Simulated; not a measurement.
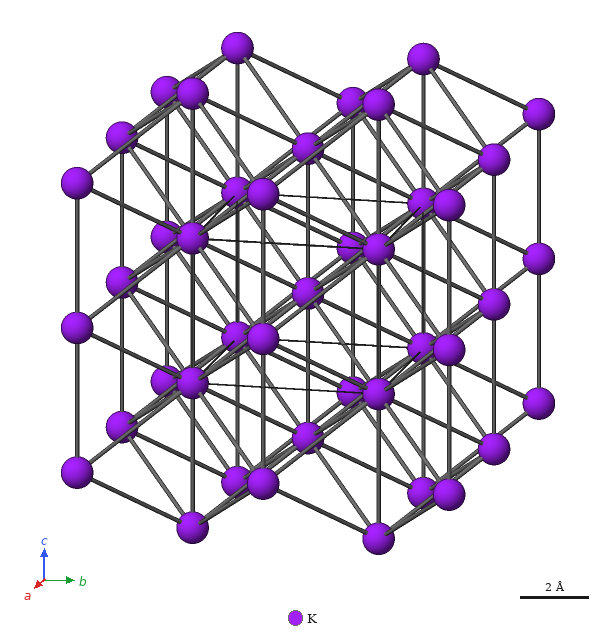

Ball-and-stick model, viewed slightly off an axis. The edges of the conventional unit cell are marked. Bonds that leave the box are completed with the atoms at their other ends. Cell: a = 5.688 Å, b = 5.688 Å, c = 4.437 Å, α = 90.00°, β = 90.00°, γ = 90.00°.

State composition, symmetry and coordination.

The element is potassium. Its lattice is body-centred tetragonal, its space group I4/mmm (No. 139). The cell holds two atoms. Every K atom has ten K at about 4.4 to 4.6 Å as neighbours. The bonds build a three-dimensional framework.

Origin of the cell: a measured structure from the Crystallography Open Database. The cell was then strained or its atoms displaced on purpose. It was run through an electronic-structure code as a DFT input.

A run of the PBE single point behind this needed 13 s on one thread of Arm Neoverse N1, with a peak memory of 0.42 GiB. The host was shared with other jobs. The program was a development build.
